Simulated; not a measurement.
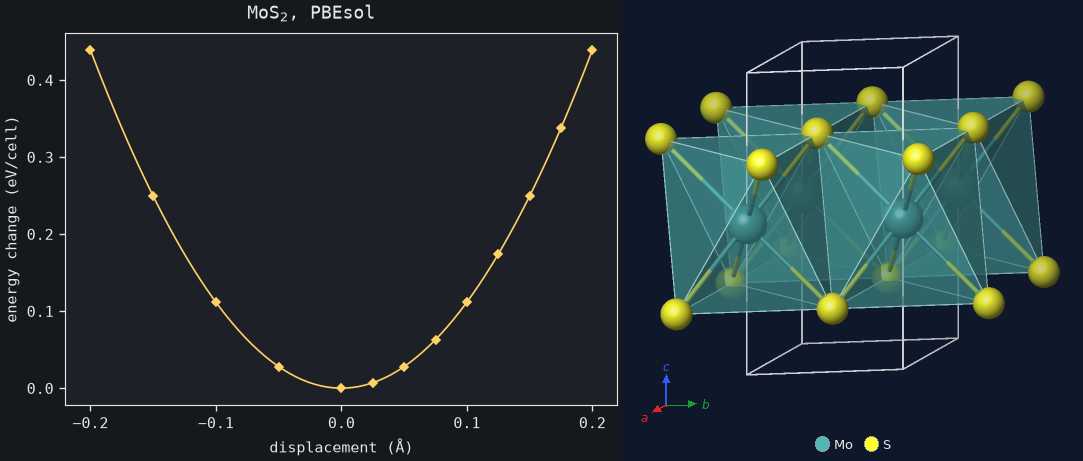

The picture above shows the energy change against displacement for MoS₂, space group P-3m1 (No. 164). The cell is drawn beside the plot.

Starting cell:
```
CELL_PARAMETERS angstrom
3.14118 0.00000 0.00000
-1.57059 2.72035 0.00000
0.00000 0.00000 6.12471
ATOMIC_POSITIONS crystal
Mo 0.00000 0.00000 0.50000
S 0.33333 0.66667 0.24106
S 0.66667 0.33333 0.75894
```

Method: all atoms of one element of a crystal moved along a line, all else fixed, by plane-wave density functional theory with PAW datasets, free energies less that of the undisturbed cell, pressure positive in compression; scalar-relativistic. Level: PBEsol, no spin polarisation.

```csv
setting,value
wave cutoff,420 eV
k mesh,18×18×8
occupations,Gaussian
smearing width,0.15 eV
k shift,"(0, 0, 0) (mesh steps)"
start,relaxed
moved element,S
direction,"(0, 0, 1) (Cartesian unit vector)"
```

The points at displacement −0.15, −0.05, 0.1 and 0.2 follow from computed ones by symmetry.

From this curve and the settings, what does the calculation give for the force along the direction (sum over moved atoms) and pressure at the same points?

The force along the direction (sum over moved atoms) falls from 4.29 eV/Å at displacement −0.200 Å to −4.29 eV/Å at 0.200 Å, and changes sign near 0.000 Å. The pressure goes from 3.198 GPa at displacement −0.200 Å to 3.198 GPa at 0.200 Å, not monotonically, with a low of 0.040 GPa at 0.000 Å.

```csv
displacement (Å),force along the direction (sum over moved atoms) (eV/Å),pressure (GPa)
-0.200,4.29,3.198
-0.150,3.28,1.820
-0.100,2.22,0.832
-0.050,1.12,0.238
0.000,0.00,0.040
0.025,-0.56,0.089
0.050,-1.12,0.238
0.075,-1.67,0.486
0.100,-2.22,0.832
0.125,-2.76,1.277
0.150,-3.28,1.820
0.175,-3.79,2.461
0.200,-4.29,3.198
```

Cost: 9 of the runs behind this (PBEsol single point; inputs of 3 atoms) took 12 to 22 s of wall time each (median 21 s), on one thread of Arm Neoverse V1. Launch command: `dft run input.yaml --threads 1 --pin off --max-ram 2560MiB --backend cpu --events-out ev --progress --plain --runs-dir out`. The hosts were shared with other jobs. The program was a development build.
